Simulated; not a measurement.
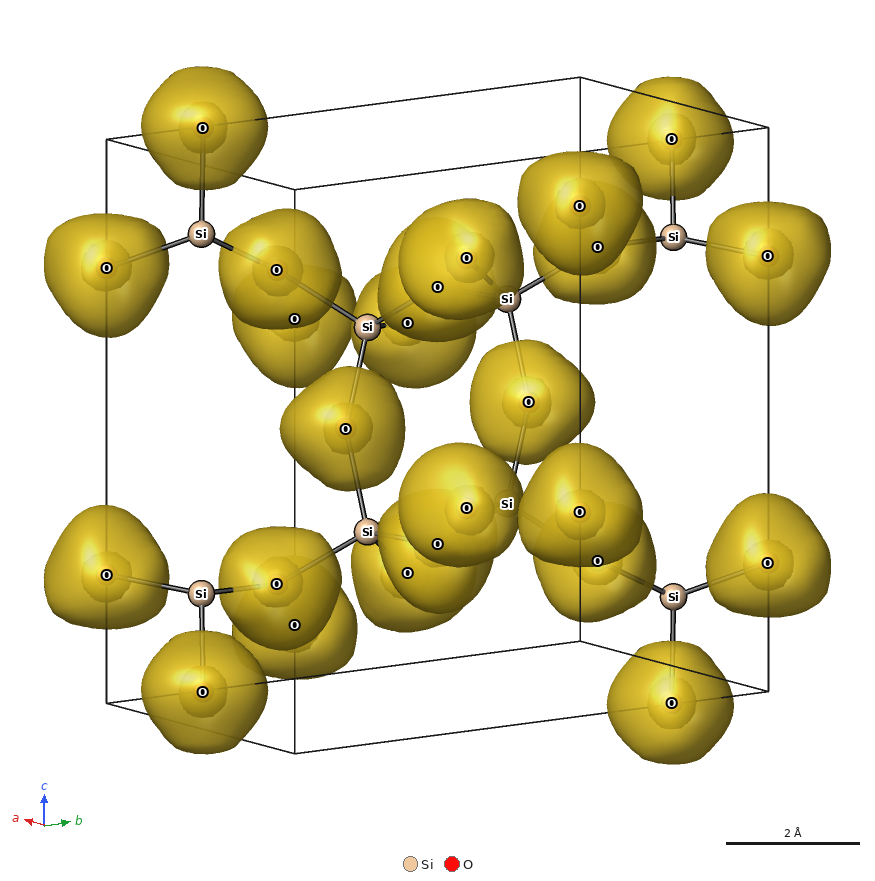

SiO2. Isosurface of the ELF at 0.7 (yellow), seen at an oblique angle. Core shells and regions of very low density are left out. Sticks mark near contacts.

Space group Pnnm; a cell that goes back to a database of computed crystals (as listed there, or changed since), not necessarily the ambient phase; computed pressure about 4 GPa in this cell.

Computed with an electronic-structure code, DFT, PBE, plane-wave PAW, default files, scalar-relativistic.

In a PAW calculation such maps are meaningful between the atoms, not at the nuclei.

Identify the bonds, lone pairs and shells in this picture.

The ELF exceeds this value in 16 regions on O in which the atom's valence shell and bonds are merged, counted in one cell of 24 atoms. Any copies at cell faces, edges or corners count once. Along the contacts the grid gives the following. Si–O (1.61 Å): the ELF peaks at about 0.85 between the atoms, as expected for a shared but strongly polarised pair.

Time and hardware: the run behind this (24 atoms in its input) needed 45 s (wall time) on one thread of Intel Xeon Platinum 8175M (Skylake/Cascade Lake). The host was shared, so the time is rough. The program was a development build.
